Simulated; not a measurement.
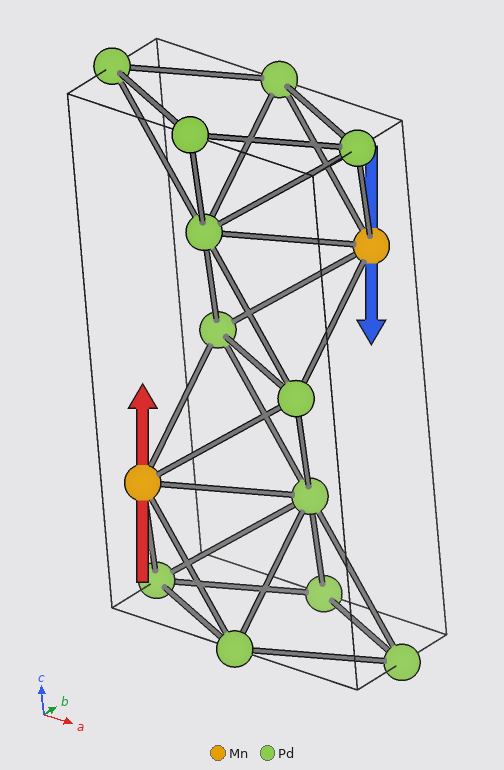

An orthographic ball-and-stick view of the structure, slightly off an axis. The cell (the run's own, in a reduced setting) is drawn as a box. Arrows are the site magnetic moments above 0.25 μB; longer means larger, and red and blue are up and down (without spin-orbit coupling the axis itself is arbitrary).

This is the state reached for MnPd3. Method used: DFT PBE, scalar-relativistic, plane waves, PAW. It ran with 420 eV cutoff, k-points about 0.16 Å⁻¹ apart, Gaussian smearing of 0.1 eV, collinear spins.

### What is the magnetic arrangement?

Antiferromagnetic (within this cell). Site moments: 1 Mn +3.9 μB and 1 Mn −3.9 μB. The net spin moment of the whole cell is 0.0 μB.

The structure comes from a structure as deposited in the Crystallography Open Database. This is the structure after a relaxation with DFT PBE, scalar-relativistic, plane waves, PAW.

Time and hardware: the PBE cell relaxation behind this (8 atoms in its input) took 20 min on 4 threads of Arm Neoverse V1, with a peak memory of 3.2 GiB. The host was shared, and the program was a development build.
